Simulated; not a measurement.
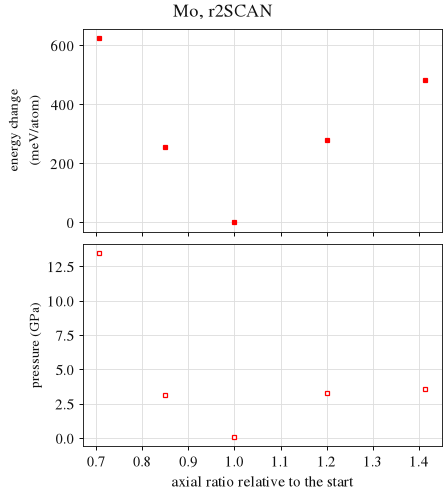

Calculation: deformation of a crystal at fixed volume, lengths along the axis scaled against those across it, fractional coordinates fixed, by plane-wave density functional theory with PAW datasets, free energies less that of the undisturbed cell, pressure positive in compression; scalar-relativistic. Level: r2SCAN, no spin polarisation.

- wave cutoff: 500 eV
- k mesh: 30×30×30
- occupations: Gaussian
- smearing width: 0.15 eV
- k shift: (0, 0, 0) (mesh steps)
- start: relaxed
- path: tetragonal
- axis direction: (0, 0, 1) (Cartesian unit vector)

The given structure:
```
CELL_PARAMETERS angstrom
-1.57521 1.57521 1.57521
1.57521 -1.57521 1.57521
1.57521 1.57521 -1.57521
ATOMIC_POSITIONS crystal
Mo 0.00000 0.00000 0.00000
```

**Figure.** Energy change and pressure against relative axial ratio for Mo, space group Im-3m (No. 229).

The energy change is 626 meV/atom at relative axial ratio 0.707 and 485 meV/atom at 1.414; the lowest computed point is at relative axial ratio 1.000 (0 meV/atom). The pressure goes from 13.5 GPa at relative axial ratio 0.707 to 3.6 GPa at 1.414, not monotonically, with a low of 0.1 GPa at 1.000.

Run times: 5 of the runs behind this (r2SCAN single point) needed 33 to 92 s of wall time each (median 81 s), on one thread of Intel Xeon at 2.5 GHz (Skylake/Cascade Lake). Launch command: `dft run input.yaml --threads 1 --pin off --max-ram 2560MiB --backend cpu --events-out ev --progress --plain --runs-dir out`. The hosts were shared, so the times are rough. The program was a development build.
